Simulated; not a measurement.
Run report: SiO2, single-point calculation

The run: single-point calculation of SiO2 (9 atoms in the cell). Method and program: DFT r2SCAN, scalar-relativistic, plane waves, PAW, no spin polarisation.

The structure derives from a Materials Project entry. It belongs to a series of runs on one base structure; here: mode 4 (44.4 1/cm) frozen in, largest displacement +0.150 A. Figures and captions count atoms from 1; the log counts them from 0 in places.

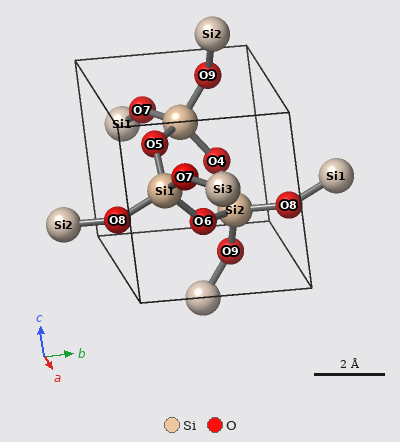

*The structure (ball-and-stick view of the cell of the calculation, seen at an oblique angle; neighbours outside the cell are drawn fainter; atoms are numbered from 1 in the order of the input).*

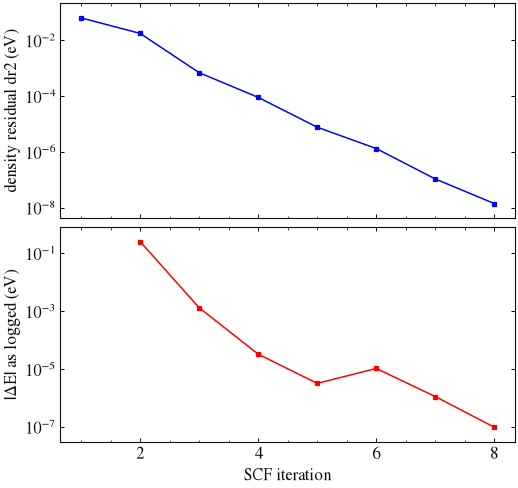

*Convergence of the self-consistent field: density residual dr2 and size of the energy change against the SCF iteration.*

The residual falls at every step.

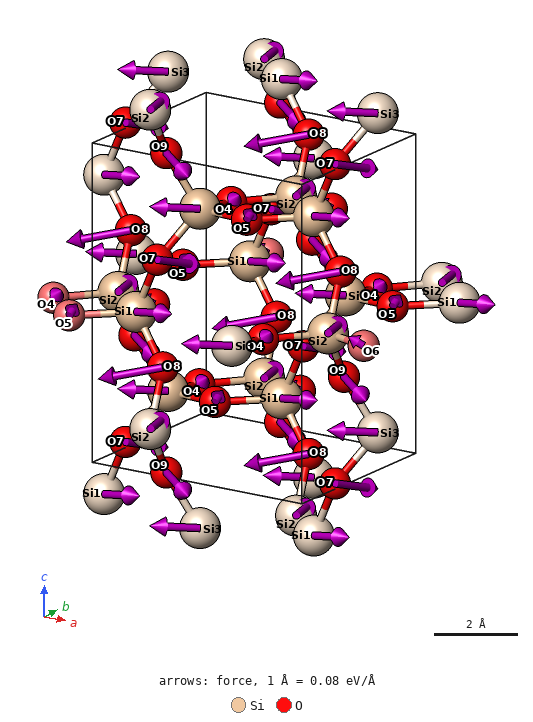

*Forces on the atoms as pink arrows (ball-and-stick view of the cell 3 times as large as that of the calculation, set on its symmetry axes, seen slightly off an axis; neighbours outside the cell are drawn fainter; atoms are numbered from 1 in the order of the input).*

The largest act on O7, O8, O9 (0.13 eV/Å); all 3 Si atoms (0.10 eV/Å). The geometry is not a stationary point of this energy.

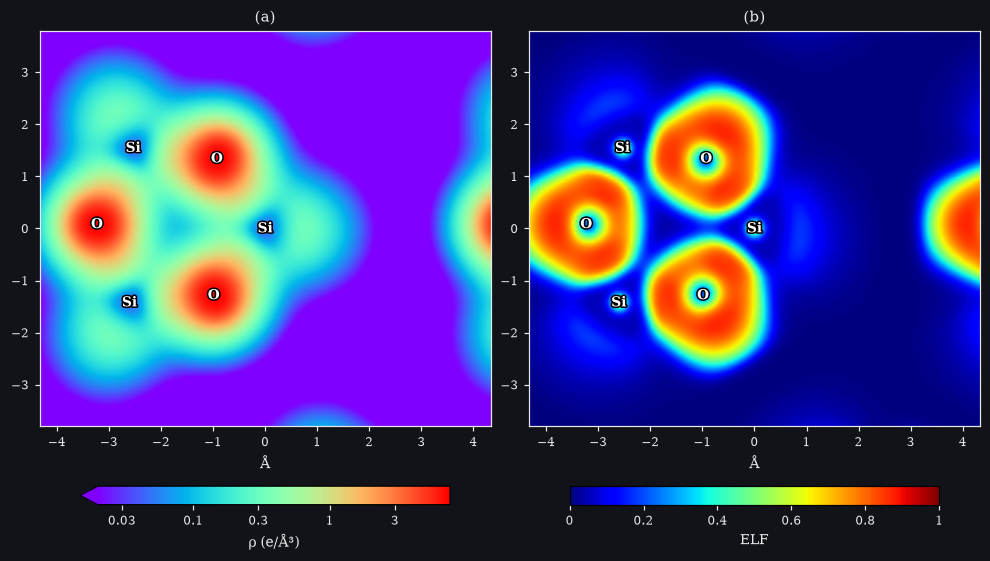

*(a) valence charge density (pseudo); (b) ELF on the (001) plane of the conventional cell.*

The section cuts through Si and O sites. The density dies away to nearly zero in the voids. The plotted fields are those of the smooth pseudo-waves, so they aren't physical inside the PAW spheres.

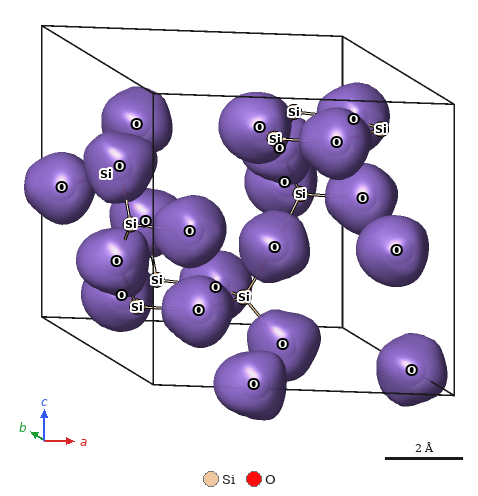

*Isosurface of the electron localisation function at 0.7 (purple), seen slightly off an axis. Core shells and regions of very low density are left out. Sticks mark near contacts. The outline is the cell set on symmetry axes.*

Profiles from the grid: Si–O (1.61 Å): the ELF peaks at about 0.85 between the atoms, which marks a shared but strongly polarised pair.

The input and output of the run follow.

Input file:
```yaml
crystal:
  lattice:
    - [3.978480589, 2.296976839, 2.616173912]
    - [-3.978480589, 2.296976839, 2.616173912]
    - [0.0, -4.593953678, 2.616173912]
  atoms:
    - { symbol: Si, position: [0.7121916847, 0.2815331731, 0.5057004717] }
    - { symbol: Si, position: [0.5057004717, 0.7121916847, 0.2815331731] }
    - { symbol: Si, position: [0.2815331731, 0.5057004717, 0.7121916847] }
    - { symbol: O, position: [0.3023814392, 0.6832307594, 0.4851517222] }
    - { symbol: O, position: [0.4851517222, 0.3023814392, 0.6832307594] }
    - { symbol: O, position: [0.6832307594, 0.4851517222, 0.3023814392] }
    - { symbol: O, position: [0.9915888032, 0.3532898034, 0.685366262] }
    - { symbol: O, position: [0.685366262, -0.0084111968, 0.3532898034] }
    - { symbol: O, position: [0.3532898034, 0.685366262, -0.0084111968] }
basis:
  ecutwfc: 500
kpoints:
  mp_grid: { grid: [6, 6, 6] }
hamiltonian:
  xc: r2scan
scf:
  occupations: { method: gaussian, width: 0.05 }
output:
  forces: true
  stress: true
  eigenvalues: true
  write_density: true
  write_potential: true
  elf: true
  volumetric_format: npy
```

Command:
```bash
dft run input.yaml --threads 2 --pin off --max-ram 5120MiB --backend cpu --events-out ev --progress --plain --runs-dir out
```

Log:
```
Engine: dft, x86_64-unknown-linux-gnu
Pseudopotentials: kind: paw
Pseudopotential: Si, paw, valence charge 4, recommended cutoff 500 eV (meta_gga), Si.paw
Pseudopotential: O, paw, valence charge 6, recommended cutoff 500 eV (meta_gga), O.paw
Functional definition: r2SCAN
  parameter k0 = 0.174
  parameter k1 = 0.065
  parameter a1 = 4.9479
  exchange = r2scan_x(k0 = k0, k1 = k1, a1 = a1)
  correlation = r2scan_c
Crystal: 9 atoms, lattice volume = 143.447 Å³
Basis set: ecut = 500 eV, 3663 PW (Γ), exchange–correlation on 160×160×160 points (64 copies of the dense FFT grid, shifted against one another)
Bands: 33, of which v1, the nominal top of the filled ones, is band 24 counted from 1 (23 counted from 0)
Symmetry: 3 space group operations
Space group: R3 (ITA 146), of the structure as read, at distance tolerance 5.2e-5 Å
k-points: 40 of 216 (time reversal used)
Non-local potential: Si, projectors of the file, l = 0: 2, l = 1: 2, l = 2: 2
Non-local potential: O, projectors of the file, l = 0: 2, l = 1: 2, l = 2: 1
PAW form: soft (Blöchl's): semilocal exchange-correlation on the pseudo side does not see the compensation charge
PAW frozen core: Si, regenerated for the run's functional (the file was generated under x = pbe(κ = 0.804, μ = 0.2195149727645171), c = pbe(β = 0.06672455060314922))
PAW frozen core: O, regenerated for the run's functional (the file was generated under x = pbe(κ = 0.804, μ = 0.2195149727645171), c = pbe(β = 0.06672455060314922))
PAW one-centre angular grid: Si, 302 points (default); XC on 160 Gauss nodes
PAW one-centre angular grid: O, 302 points (default); XC on 160 Gauss nodes
Initial density: superposition of atomic densities (neutral atoms: chi_scale 0, normalization atom), corrected by the library's trained network
Initial wavefunctions: pseudopotential atomic-orbital guess
Functional: x = r2scan, c = r2scan; τ floored in thin density (d = 2e-4 eV/Å³)
SCF iter   1: F=—  HF=-5339.679916 eV  |F-HF|=—  |Δ(HF+E_count)|=         —  Δρ=6.46e-3  dr2=6.38e-2  dr2_τ=7.77e-1  ethr=1.77e-3  ⟨swp⟩=7.1  Hψ=7324  notcnv=0  defer=58
preconditioner: auto → Resta (q_TF=auto, 2.273 Å⁻¹)  ε∞=2.5  [insulator: Δε(μ)=6.425 eV  Ē_g=17.763 eV  σ=0.050 eV  W_gap=1.00  n_scr=24 (ndim 8)  ℏωp=21.5 eV  f_vac=0.294  D(μ)=0.00/eV (n_scr^D=0)  ε∞_Penn≈2.5]
SCF iter   2: F=—  HF=-5339.930632 eV  |F-HF|=—  |Δ(HF+E_count)|=   2.51e-1  Δρ=4.21e-3  dr2=1.77e-2  dr2_τ=1.37e-3  ethr=1.33e-4  ⟨swp⟩=3.0  Hψ=3050  notcnv=0  defer=123
SCF iter   3: F=—  HF=-5339.929332 eV  |F-HF|=—  |Δ(HF+E_count)|=   1.30e-3  Δρ=7.70e-4  dr2=6.92e-4  dr2_τ=2.15e-4  ethr=3.69e-5  ⟨swp⟩=2.0  Hψ=2154  notcnv=0  defer=123
SCF iter   4: F=—  HF=-5339.929365 eV  |F-HF|=—  |Δ(HF+E_count)|=   3.24e-5  Δρ=3.17e-4  dr2=8.96e-5  dr2_τ=1.65e-5  ethr=1.44e-6  ⟨swp⟩=2.0  Hψ=2119  notcnv=0  defer=123
SCF iter   5: F=—  HF=-5339.929362 eV  |F-HF|=—  |Δ(HF+E_count)|=   3.17e-6  Δρ=8.98e-5  dr2=7.62e-6  dr2_τ=8.27e-7  ethr=1.87e-7  ⟨swp⟩=2.0  Hψ=1904  notcnv=0  defer=123
SCF iter   6: F=—  HF=-5339.929372 eV  |F-HF|=—  |Δ(HF+E_count)|=   1.04e-5  Δρ=2.67e-5  dr2=1.31e-6  dr2_τ=5.18e-8  ethr=1.59e-8  ⟨swp⟩=2.0  Hψ=1859  notcnv=0  defer=123
SCF iter   7: F=—  HF=-5339.929373 eV  |F-HF|=—  |Δ(HF+E_count)|=   1.11e-6  Δρ=8.20e-6  dr2=1.06e-7  dr2_τ=7.09e-9  ethr=2.74e-9  ⟨swp⟩=2.0  Hψ=2109  notcnv=0  defer=123
SCF iter   8: F=-5339.929373 eV  HF=-5339.929373 eV  |F-HF|=6.09e-9  |Δ(HF+E_count)|=   9.69e-8  Δρ=3.02e-6  dr2=1.39e-8  dr2_τ=1.71e-10  ethr=2.08e-10  ⟨swp⟩=16.4  Hψ=10250  notcnv=0
SCF 1 converged in 8 iterations: F = -5339.929373 eV  dr2 = 1.39e-8
  greatest PAW one-centre occupation: 0.870 electrons in one spin orbital (limit 2), on the O atom at site 5 (counted from 0), in its partial waves of l = 0
WARN: The input density's exchange-correlation potential varies sharply where the density is thin. Do not read a vacuum level from v_tot or v_xc, or from such a field of the output density. On a cell that repeats whose density bears no net charge and no dipole along the vacuum's axis use v_es (v_loc + v_h of the components); under efield.dipole_correction with no amplitude use v_es + v_field, which holds any external_charges[].barrier, or the levels of the report's work_function block, which leave it out; under a non-zero efield.amplitude the vacuum is tilted and has no level; on a cell that repeats and bears such a dipole with no correction it is tilted too, and efield.dipole_correction with no amplitude gives each side of its ramp a level where efield: is served; in a cell that repeats whose density bears a net charge (total_charge, or a fill off its count) it is curved and has none; of a slab under crystal.periodic whose density bears no net charge use v_es, which has a level on each side, short of where the two are joined; of another it falls or rises all the way out and has none; of a slab beside external_charges read slab_vacuum_level instead, which it has where they leave it neutral. The grid or the basis barely resolves most such structure, and the values can differ between equally converged runs; as a rule a tighter scf.convergence.dr2_threshold does not remove it. Where the density itself ripples (under the LDA too) a higher basis.ecutwfc lessens it. The files hold the spikes' plane waves up to the density's cutoff. Files: v_tot and the like, and their columns of v_z.tsv (output.write_potential); v_xc and the like, and their columns of v_comp_z.tsv (output.write_potential_components); where files of the output density stand in their place, no point of their own thin density is over the threshold below, and this is of outcome.potential() and, of a run that writes arrays (npy), the arrays of these names. Measured: with its Gaussian average of σ = 0.25 Å subtracted twice, the exchange-correlation potential is over 0.1 eV at 10 of the grid points where the equally averaged density (valence and model cores) is under 1e-3 e/Å³, and 3.09 eV at the most among them, at an averaged density of 9.7e-4 e/Å³. See output.write_potential in the manual, Limitations
SCF converged after 8 iterations
Free energy (F): -5339.929373 eV
Harris-Foulkes:  -5339.929373 eV  (|F-HF|=6.09e-9)
Internal energy: -5339.929373 eV  (E = F + TS)
E sigma→0 (E₀):  -5339.929373 eV
Fermi energy:    3.035767 eV
--- Per-component energies (eV) ---
  E_band       = -342.594527
  E_kinetic    = 1213.614700
  E_local      = -3835.110573  (includes V_loc(G=0)·N_el)
  E_nonlocal   = 353.510092
  E_hartree    = 1453.690820
  E_xc         = -599.900716
  E_vxc        = -794.528252  (∫ρ·V_xc dr)
  E_paw        = -2525.032855  (= ΣΔE_a)
  E_vpaw       = -237.848975  (= ΣTr[D̂ρ^β])
  E_aug_tail   = 0.006278  (compensation charges beyond the density's cutoff)
  E_vtau       = 50.375335  (kinetic-family band-sum trace: ∫τ·v_τ [+ j·A + Jᵃ·Aᵃ] dr)
  E_ewald      = -1400.286174
  E_core_change = -0.420944  (= ΣΔE_core)
  E_smearing   = -0.000000  (= −TS)
  E_closure    = -0.000000  (closes the sum)
  Σ components = -5339.929373   (vs F -5339.929373, Δ=0.00e0)
--- Forces (eV/Å), atoms counted from 1 ---
  atom   1  Si     0.10204895     0.00621549     0.00830748
  atom   2  Si    -0.05640725     0.08526924     0.00830748
  atom   3  Si    -0.04564170    -0.09148473     0.00830748
  atom   4  O      0.03090880    -0.00509398     0.01904268
  atom   5  O     -0.01104289     0.02931480     0.01904268
  atom   6  O     -0.01986592    -0.02422082     0.01904268
  atom   7  O     -0.02129054     0.12717286    -0.02733724
  atom   8  O     -0.09948965    -0.08202458    -0.02733724
  atom   9  O      0.12078020    -0.04514828    -0.02733724
  max |Σ_I F_I| component: 3.87e-5 eV/Å
--- Stress (GPa, compression-positive) ---
       -0.817211       0.000002      -0.000000
       -0.000002      -0.817211      -0.000000
       -0.000000      -0.000000      -1.466758
  P = ⅓ Tr σ = -1.0337 GPa (-10.337 kbar)
--- Band table (eV; the first three rows and the last of 40) ---
  k-point 0: bands = ["-20.4156", "-18.8642", "-18.8642", "-18.4705", "-18.3247", "-18.3247", "-8.4118", "-8.4118", "-5.7684", "-5.0801", "-5.0801", "-4.7058", "-3.8860", "-2.7170", "-2.7170", "-1.9327", "-1.8501", "-1.8501", "-1.7916", "-0.9632", "-0.9632", "-0.4873", "-0.4873", "-0.1677", "6.2184", "9.8115", "10.1600", "10.3447", "10.3447", "11.0074", "11.0074", "11.6033", "11.9248"]
  k-point 1: bands = ["-20.3687", "-19.0884", "-18.7181", "-18.4553", "-18.3547", "-18.2917", "-8.6827", "-8.0019", "-5.7626", "-5.1743", "-5.0349", "-4.7457", "-3.8724", "-2.7591", "-2.6434", "-2.0731", "-1.8687", "-1.8404", "-1.7375", "-1.0034", "-0.9485", "-0.6752", "-0.3585", "-0.2252", "6.4823", "9.5815", "10.1166", "10.3452", "10.5744", "10.9212", "11.2327", "11.6504", "11.9696"]
  k-point 2: bands = ["-20.2528", "-19.3327", "-18.6542", "-18.4132", "-18.3700", "-18.2796", "-8.8285", "-7.5239", "-5.7856", "-5.2962", "-5.0196", "-4.8385", "-3.8491", "-2.7944", "-2.5500", "-2.3270", "-1.8199", "-1.7971", "-1.7201", "-1.0733", "-0.9785", "-0.8614", "-0.3796", "-0.2219", "7.1691", "9.0241", "9.7994", "10.4201", "10.8587", "11.1881", "11.5922", "11.9107", "12.0302"]
  k-point 39: bands = ["-19.5684", "-19.4676", "-19.4676", "-18.3877", "-18.2885", "-18.2885", "-7.5946", "-6.8679", "-6.8679", "-5.6405", "-4.9635", "-4.9635", "-3.8300", "-2.9725", "-2.4792", "-2.4792", "-2.2185", "-1.2626", "-1.2626", "-1.1354", "-1.1354", "-1.1081", "-0.8807", "-0.8807", "9.2233", "9.6569", "10.2267", "10.2267", "10.8234", "10.8234", "11.6849", "11.7799", "12.8727"]
```

Results in brief:

| quantity | value |
| --- | --- |
| outcome | converged |
| space group (tolerance 0.01 Å) | R3 (146) |
| electrons treated | 48 |
| free energy | −5339.9294 eV |
| Fermi energy | 3.036 eV |
| gap on the k-point mesh | 6.37 eV |
| pressure | −1.03 GPa |
| largest force (length of the vector) | 0.132 eV/Å |
| hardware | 2 threads of AMD EPYC (Zen 5), 32 GiB of memory available, shared host |
| wall time | 11 s (CPU time 22 s) |
| peak memory | 0.7 GiB |

Notes:

The program warns: the exchange-correlation potential is rough where the density is thin.
